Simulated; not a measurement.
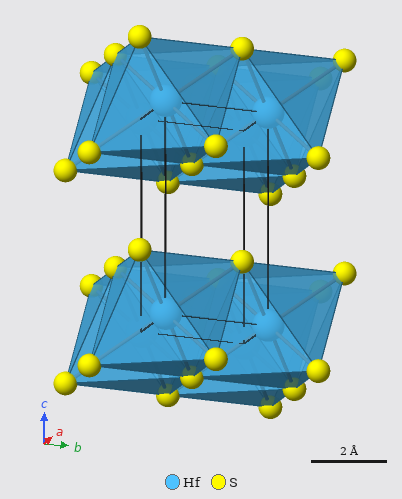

Drawn in the polyhedral manner and seen from a general direction. The conventional unit cell is drawn as a box. Some neighbours outside the box are added. Cell: a = 3.606 Å, b = 3.606 Å, c = 5.770 Å, α = 90.00°, β = 90.00°, γ = 120.00°.

What is this?

- The structure is one of HfS2.
- The symmetry is that of P-3m1 (No. 164), on a primitive hexagonal lattice.
- The structure is of the kind named cadmium iodide (CdI₂, 1T) type.
- In the cell are 1 Hf, 2 S, which makes 1 formula unit.
- The polyhedra are HfS6 octahedra; they share edges.
- Hf is coordinated by six S in an octahedral arrangement at about 2.5 Å. About every S there are three Hf in a trigonal pyramidal arrangement at about 2.5 Å. Some metal-metal contacts may not be counted.
- The contacts within bonding distance build HfS2 layers parallel to (001).

The structure comes from a structure listed in the Materials Project. Atoms and cell were optimised with the program, DFT, PBE-D3(BJ), plane waves, PAW.

The PBE-D3(BJ) relaxation behind this (3 atoms in its input) took 33 s on 2 threads of Arm Neoverse V1, with a peak memory of 0.42 GiB. Command: `dft run input.yaml --threads 2 --pin off --max-ram 2211MiB --backend cpu --events-out ev --progress --plain --runs-dir out`. The host was shared, and the program was a development build.
